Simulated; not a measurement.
**TiAl: a changed input and its effect**

System: TiAl (2 atoms in the cell).
Method of run 1: DFT PBEsol, scalar-relativistic, plane waves, PAW, no spin polarisation.

The structure derives from a Materials Project entry. Text and figures count atoms from 1; the logs count them from 0 in places.

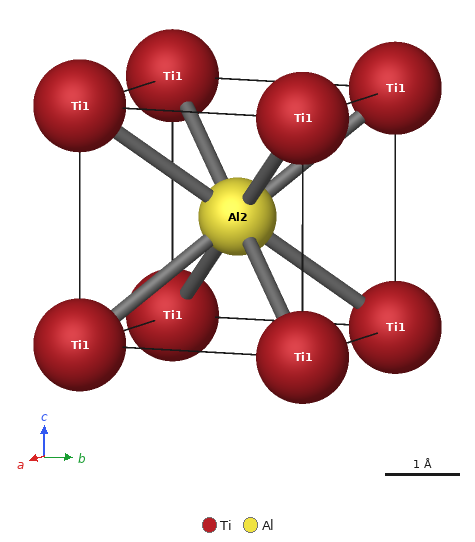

The input geometry (ball-and-stick view of the cell of the calculation, seen slightly off an axis; atoms are numbered from 1 in the order of the input). Near neighbours in the crystal (not all of them lie inside the picture): Ti has 8 Al at 2.86 Å; Al has 8 Ti at 2.86 Å.

### The input, run 1
```yaml
crystal:
  lattice:
    - [3.3007903606, 0.0, 0.0]
    - [0.0, 3.3007903606, 0.0]
    - [0.0, 0.0, 3.3007903606]
  atoms:
    - { symbol: Ti, position: [0.0, 0.0, 0.0] }
    - { symbol: Al, position: [0.5, 0.5, 0.5] }
basis:
  ecutwfc: 420
kpoints:
  mp_grid: { grid: [14, 14, 14] }
hamiltonian:
  xc: pbesol
scf:
  occupations: { method: gaussian, width: 0.1 }
output:
  forces: true
  stress: true
  eigenvalues: true
```

Hardware: 1 thread of an Arm (aarch64) CPU, shared host.

### Output, shortened to warnings, some set-up lines, iterations and results (run 1)
```
Basis set: ecut = 420 eV, 739 PW (Γ), exchange–correlation on 48×48×48 points (8 copies of the dense FFT grid, shifted against one another)
Symmetry: 48 space group operations
k-points: 120 of 2744
Initial density: superposition of atomic densities (neutral atoms: chi_scale 0, normalization atom), corrected by the library's trained network
[...]
SCF iter   1: F=—  HF=-2998.801832 eV  |F-HF|=—  |Δ(HF+E_count)|=         —  Δρ=4.11e-3  dr2=8.33e-3  ethr=1.77e-3  ⟨swp⟩=5.0  Hψ=7340  notcnv=0
SCF iter   2: F=—  HF=-2998.800511 eV  |F-HF|=—  |Δ(HF+E_count)|=   1.32e-3  Δρ=2.76e-3  dr2=5.02e-3  ethr=5.55e-5  ⟨swp⟩=1.0  Hψ=2400  notcnv=0
SCF iter   3: F=—  HF=-2998.799170 eV  |F-HF|=—  |Δ(HF+E_count)|=   1.34e-3  Δρ=5.12e-4  dr2=7.00e-5  ethr=3.35e-5  ⟨swp⟩=2.0  Hψ=1788  notcnv=0
SCF iter   4: F=—  HF=-2998.799145 eV  |F-HF|=—  |Δ(HF+E_count)|=   2.53e-5  Δρ=8.12e-5  dr2=1.44e-6  ethr=4.67e-7  ⟨swp⟩=2.5  Hψ=2096  notcnv=0
SCF iter   5: F=-2998.799144 eV  HF=-2998.799144 eV  |F-HF|=2.77e-8  |Δ(HF+E_count)|=   9.12e-7  Δρ=8.90e-6  dr2=3.13e-8  ethr=9.61e-9  ⟨swp⟩=2.4  Hψ=1878  notcnv=0
SCF iter   6: F=-2998.799144 eV  HF=-2998.799144 eV  |F-HF|=8.19e-12  |Δ(HF+E_count)|=   1.26e-8  Δρ=5.14e-7  dr2=4.16e-11  ethr=2.09e-10  ⟨swp⟩=2.5  Hψ=4579  notcnv=0
SCF 1 converged in 6 iterations: F = -2998.799144 eV  dr2 = 4.16e-11
SCF converged after 6 iterations
Free energy (F): -2998.799144 eV
Harris-Foulkes:  -2998.799144 eV  (|F-HF|=8.19e-12)
Internal energy: -2998.785198 eV  (E = F + TS)
E sigma→0 (E₀):  -2998.792171 eV
Entropy (-TS):   -0.013946 eV (-6.973 meV/atom)
Fermi energy:    9.920020 eV
--- Per-component energies (eV) ---
  E_band       = -184.547902
  E_kinetic    = 292.039148
  E_local      = -1078.904700  (includes V_loc(G=0)·N_el)
  E_nonlocal   = 20.279085
  E_hartree    = 452.566400
  E_xc         = -134.793071
  E_vxc        = -148.938955  (∫ρ·V_xc dr)
  E_paw        = -1477.295729  (= ΣΔE_a)
  E_vpaw       = -174.155411  (= ΣTr[D̂ρ^β])
  E_aug_tail   = 0.000116  (compensation charges beyond the density's cutoff)
  E_ewald      = -1072.834969
  E_core_change = 0.158523  (= ΣΔE_core)
  E_smearing   = -0.013946  (= −TS)
  E_closure    = 0.000000  (closes the sum)
  Σ components = -2998.799144   (vs F -2998.799144, Δ=0.00e0)
--- Forces (eV/Å), atoms counted from 1 ---
  atom   1  Ti     0.00000000    -0.00000000    -0.00000000
  atom   2  Al     0.00000000     0.00000000    -0.00000000
  max |Σ_I F_I| component: 1.97e-31 eV/Å
--- Stress (GPa, compression-positive) ---
      -12.170829      -0.000000       0.000000
       -0.000000     -12.170829       0.000000
        0.000000       0.000000     -12.170829
  P = ⅓ Tr σ = -12.1708 GPa (-121.708 kbar)
```

For run 2 the input was changed thus:
```diff
-    - [3.3007903606, 0.0, 0.0]
-    - [0.0, 3.3007903606, 0.0]
-    - [0.0, 0.0, 3.3007903606]
+    - [3.3186884909, 0.0, 0.0]
+    - [0.0, 3.3186884909, 0.0]
+    - [0.0, 0.0, 3.3186884909]
```

How does run 2 compare with run 1?

With the same functional and potentials, run 2 lies 23.3 meV per atom higher. The pressure goes from −12.17 to −13.19 GPa. The volume per atom goes from 17.98 to 18.28 Å³. The cell is scaled evenly with the atoms at fixed fractional positions, so −ΔP/Δ ln V estimates the bulk modulus midway between the two volumes: about 63 GPa. The number of SCF iterations is the same.

### Output, shortened to warnings, some set-up lines, iterations and results (run 2)
```
Basis set: ecut = 420 eV, 739 PW (Γ), exchange–correlation on 48×48×48 points (8 copies of the dense FFT grid, shifted against one another)
Symmetry: 48 space group operations
k-points: 120 of 2744
Initial density: superposition of atomic densities (neutral atoms: chi_scale 0, normalization atom), corrected by the library's trained network
[...]
SCF iter   1: F=—  HF=-2998.755185 eV  |F-HF|=—  |Δ(HF+E_count)|=         —  Δρ=4.07e-3  dr2=8.19e-3  ethr=1.77e-3  ⟨swp⟩=5.0  Hψ=7345  notcnv=0
SCF iter   2: F=—  HF=-2998.753921 eV  |F-HF|=—  |Δ(HF+E_count)|=   1.26e-3  Δρ=2.72e-3  dr2=4.98e-3  ethr=5.46e-5  ⟨swp⟩=1.0  Hψ=2400  notcnv=0
SCF iter   3: F=—  HF=-2998.752602 eV  |F-HF|=—  |Δ(HF+E_count)|=   1.32e-3  Δρ=5.02e-4  dr2=6.92e-5  ethr=3.32e-5  ⟨swp⟩=2.0  Hψ=1781  notcnv=0
SCF iter   4: F=—  HF=-2998.752569 eV  |F-HF|=—  |Δ(HF+E_count)|=   3.23e-5  Δρ=8.06e-5  dr2=1.45e-6  ethr=4.62e-7  ⟨swp⟩=2.5  Hψ=2112  notcnv=0
SCF iter   5: F=-2998.752569 eV  HF=-2998.752569 eV  |F-HF|=2.62e-8  |Δ(HF+E_count)|=   9.25e-7  Δρ=8.54e-6  dr2=3.05e-8  ethr=9.69e-9  ⟨swp⟩=2.5  Hψ=1902  notcnv=0
SCF iter   6: F=-2998.752569 eV  HF=-2998.752569 eV  |F-HF|=1.14e-11  |Δ(HF+E_count)|=   1.24e-8  Δρ=4.95e-7  dr2=3.88e-11  ethr=2.03e-10  ⟨swp⟩=2.5  Hψ=4607  notcnv=0
SCF 1 converged in 6 iterations: F = -2998.752569 eV  dr2 = 3.88e-11
SCF converged after 6 iterations
Free energy (F): -2998.752569 eV
Harris-Foulkes:  -2998.752569 eV  (|F-HF|=1.14e-11)
Internal energy: -2998.738327 eV  (E = F + TS)
E sigma→0 (E₀):  -2998.745448 eV
Entropy (-TS):   -0.014241 eV (-7.121 meV/atom)
Fermi energy:    9.723177 eV
--- Per-component energies (eV) ---
  E_band       = -187.541238
  E_kinetic    = 291.470483
  E_local      = -1087.007029  (includes V_loc(G=0)·N_el)
  E_nonlocal   = 20.252519
  E_hartree    = 455.215316
  E_xc         = -134.545538
  E_vxc        = -148.614624  (∫ρ·V_xc dr)
  E_paw        = -1477.233683  (= ΣΔE_a)
  E_vpaw       = -174.073317  (= ΣTr[D̂ρ^β])
  E_aug_tail   = 0.000109  (compensation charges beyond the density's cutoff)
  E_ewald      = -1067.049027
  E_core_change = 0.158523  (= ΣΔE_core)
  E_smearing   = -0.014241  (= −TS)
  E_closure    = 0.000000  (closes the sum)
  Σ components = -2998.752569   (vs F -2998.752569, Δ=0.00e0)
--- Forces (eV/Å), atoms counted from 1 ---
  atom   1  Ti    -0.00000000     0.00000000    -0.00000000
  atom   2  Al     0.00000000    -0.00000000    -0.00000000
  max |Σ_I F_I| component: 2.63e-31 eV/Å
--- Stress (GPa, compression-positive) ---
      -13.187408      -0.000000       0.000000
        0.000000     -13.187408       0.000000
        0.000000       0.000000     -13.187408
  P = ⅓ Tr σ = -13.1874 GPa (-131.874 kbar)
```

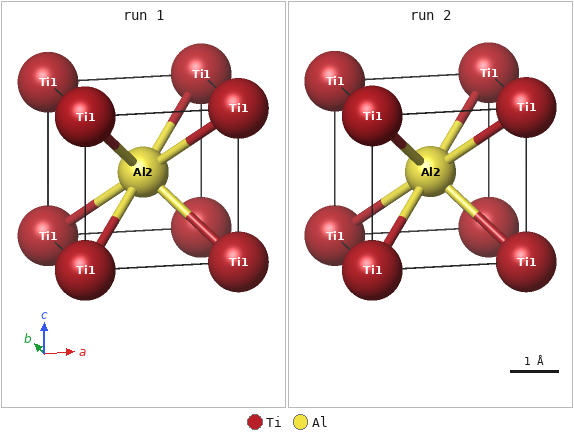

The two input geometries at one scale (ball-and-stick view of the cell of the calculation, seen slightly off an axis). The atoms keep their places relative to the cell (all moves are under 0.005 Å). The drawn cell changes as follows: a = b = c 3.301 → 3.319 Å (+0.5 %); the volume changes by +1.6 %. Among the contacts that change: Ti1–Al2 2.859 → 2.874 Å.

### The two runs side by side

| quantity | run 1 | run 2 |
| --- | --- | --- |
| outcome | converged | converged |
| free energy per atom (eV) | −1499.3996 | −1499.3763 |
| energy per atom, smearing taken to zero (eV) | −1499.3961 | −1499.3727 |
| gap on the mesh (eV) | 0.00 | 0.00 |
| pressure (GPa) | −12.17 | −13.19 |
| volume per atom (Å³) | 17.98 | 18.28 |
| largest force (eV/Å) | 0.000 | 0.000 |
| SCF iterations | 6 | 6 |
| irreducible k-points | 120 | 120 |
| plane waves at Γ | 739 | 739 |
| wall time (shared host) | 3 s | 4 s |

For run 1: The cell is under a tension of 12.2 GPa at this level, so it is not at its volume of zero pressure. For run 2: The cell is under a tension of 13.2 GPa at this level, so it is not at its volume of zero pressure.
